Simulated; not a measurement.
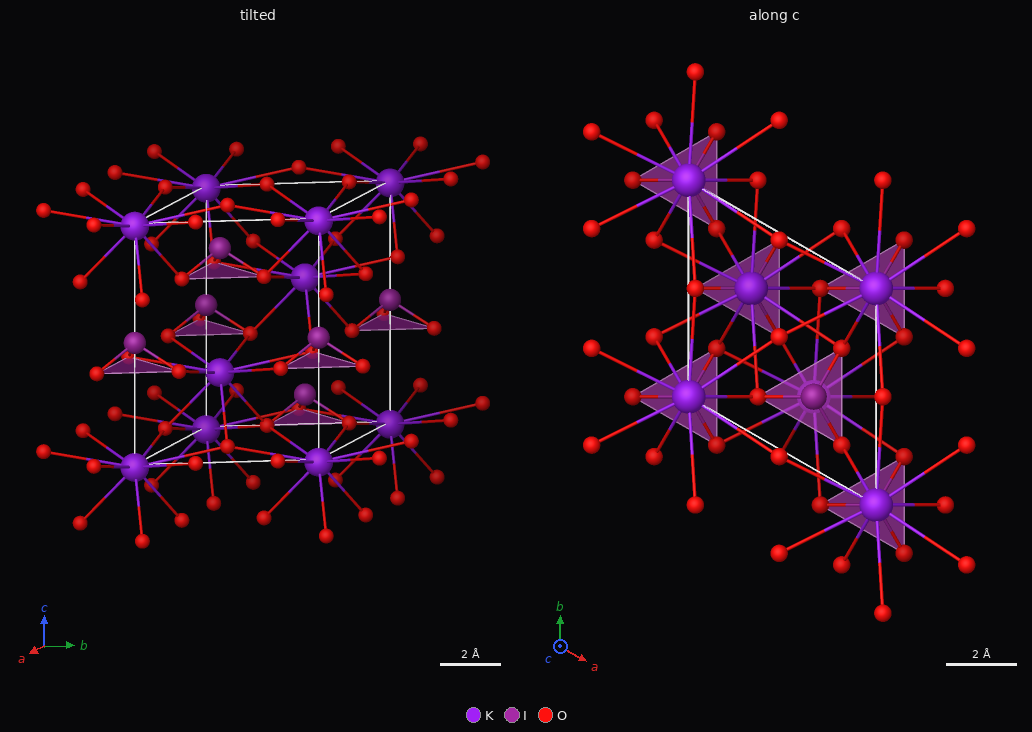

This polyhedral model is shown slightly off an axis and along the c axis. The outline marks the conventional unit cell. Some neighbours outside the box are added.

KIO3, space group R3m (No. 160), a = 6.239 Å, b = 6.239 Å, c = 8.327 Å, α = 90.00°, β = 90.00°, γ = 120.00°. The cell started as a structure based on an entry of the Crystallography Open Database. The cell was then strained or its atoms displaced on purpose. It was run through an electronic-structure code as a DFT input.

This one geometry was computed with an electronic-structure code (DFT, plane waves, PAW) at three levels of theory: r2SCAN, HSE06 and PBE. It was relaxed with r2SCAN and then strained.

Question: Which level gives the highest pressure at this volume, and what does that say about its equilibrium volume?

Answer: Highest: PBE (2.5 GPa), which points to the largest equilibrium volume. Lowest, with the smallest volume: HSE06 (-1.6 GPa). Levels within 0.5 GPa of each other can't be told apart.

Question: How does the band gap change with the level of theory?

Answer: PBE: a gap of 2.71 eV, direct; r2SCAN: a gap of 3.04 eV, direct; HSE06: a gap of 3.78 eV, direct.

Question: Collect the results in a table.

Answer:
| level | cutoff (eV) | k-mesh of the run's cell | gap (eV) | pressure (GPa) |
| --- | --- | --- | --- | --- |
| r2SCAN | 500 | 6×6×6 | 3.04 | -0.8 |
| HSE06 | 420 | 4×4×4 | 3.78 | -1.6 |
| PBE | 420 | 6×6×6 | 2.71 | 2.5 |

Gaps are taken on the k-mesh, the band path or extra points of each run.

Wall-clock times with 5 atoms in the input: PBE single point, 4.8 s; r2SCAN single point, 12 s; HSE06 single point, 92 s. They ran on 4 threads of Arm Neoverse N1. Launch command: `dft run input.yaml --threads 4 --pin off --max-ram 4608MiB --backend cpu --events-out ev --progress --plain --runs-dir out`. The times give a sense of scale, and aren't a controlled comparison. The hosts were shared, and the program was a development build.
